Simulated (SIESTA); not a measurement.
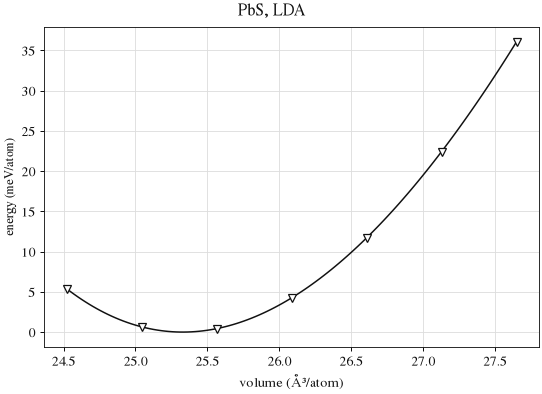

The picture above shows the energy against volume for PbS, space group Fm-3m (No. 225).

Starting cell:
```
Pb S
1.0
     0.00000    2.96575    2.96575
     2.96575    0.00000    2.96575
     2.96575    2.96575    0.00000
Pb S
1 1
Direct
  0.00000 0.00000 0.00000
  0.50000 0.50000 0.50000
```

How it was computed, with SIESTA 5.4.2: DFT in numerical atomic orbitals with pseudopotentials, no spin polarisation; energies at scaled volumes of the given cell, shape and fractions fixed, counted from the fit's minimum, third-order Birch-Murnaghan fit. Level: LDA.

- k mesh: 8×8×8
- occupations: Fermi–Dirac
- smearing width: 0.05 eV
- potentials: PseudoDojo 0.4 standard, converted to PSML, two zetas on semicore shells
- program settings: basis DZP, mesh cutoff 500 Ry

This calculation gives: equilibrium volume 25.33 Å³/atom and bulk modulus 63.4 GPa.

Now Pb is replaced by Ba on all its sites, which gives BaS in the same structure. The second calculation uses k mesh 7×7×7. How do these quantities change?

The equilibrium volume rises from 25.33 to 31.55 Å³/atom (+25 %) and the bulk modulus falls from 63.4 to 48.0 GPa (−24 %).

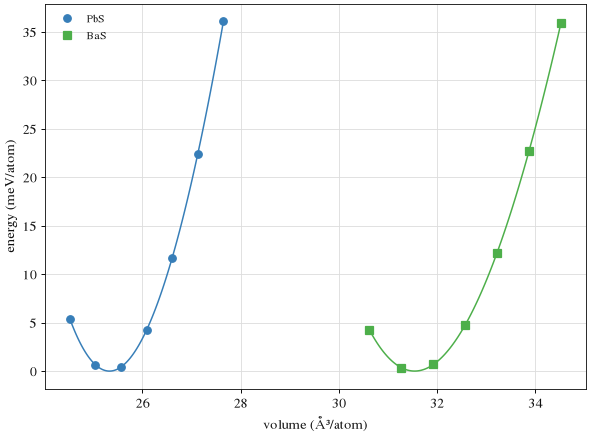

The two results together.

For PbS, limits of the calculation: mulliken charges of long orbitals; spin-orbit coupling left out, heavy elements.

For BaS, limits of the calculation: mulliken charges of long orbitals.

V0 and the bulk modulus come from third-order Birch–Murnaghan fits.

Cost: of two timed runs behind this (LDA equation of state; inputs of 2 atoms), the shorter took 95 s of wall time and the longer 2.7 min, on one thread of Intel Xeon 6975P-C (Granite Rapids). The hosts were shared, so the times are rough.
